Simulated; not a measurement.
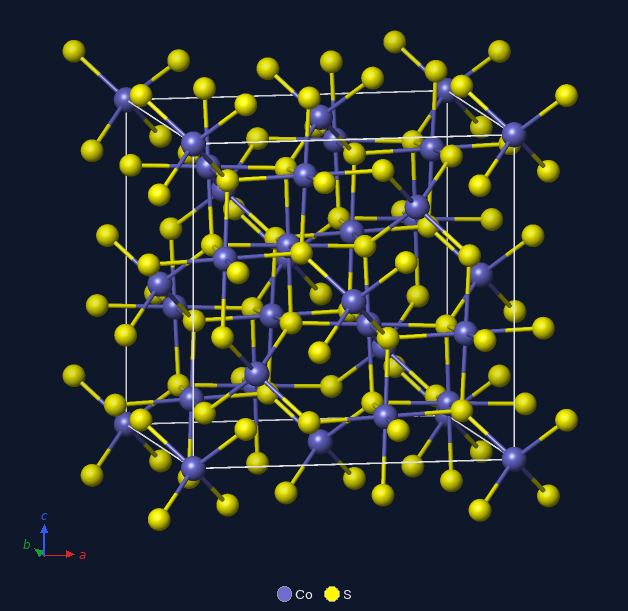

Crystal structure, ball-and-stick style, seen slightly off an axis. The conventional unit cell is drawn as a box. Some neighbours outside the box are added.

The cell measures a = 9.401 Å, b = 9.401 Å, c = 9.401 Å, α = 90.00°, β = 90.00°, γ = 90.00°.

The composition is Co₃S₄.

Q: Identify the Bravais lattice.

A: Face-centred cubic.

Q: To which atoms is each S bonded?

A: Each S has four Co at about 2.2 to 2.3 Å.

Q: How far does the bonding extend?

A: The bonds build a three-dimensional framework.

Origin of the cell: a structure as deposited in the Crystallography Open Database. Earlier steps of the study may have refined or changed the cell and positions. It went into a calculation with the program.

Run time: the run behind this (14 atoms in its input) took 12 s of wall time on 4 threads of Arm Neoverse V1. The host was shared with other jobs. The program was a development build.
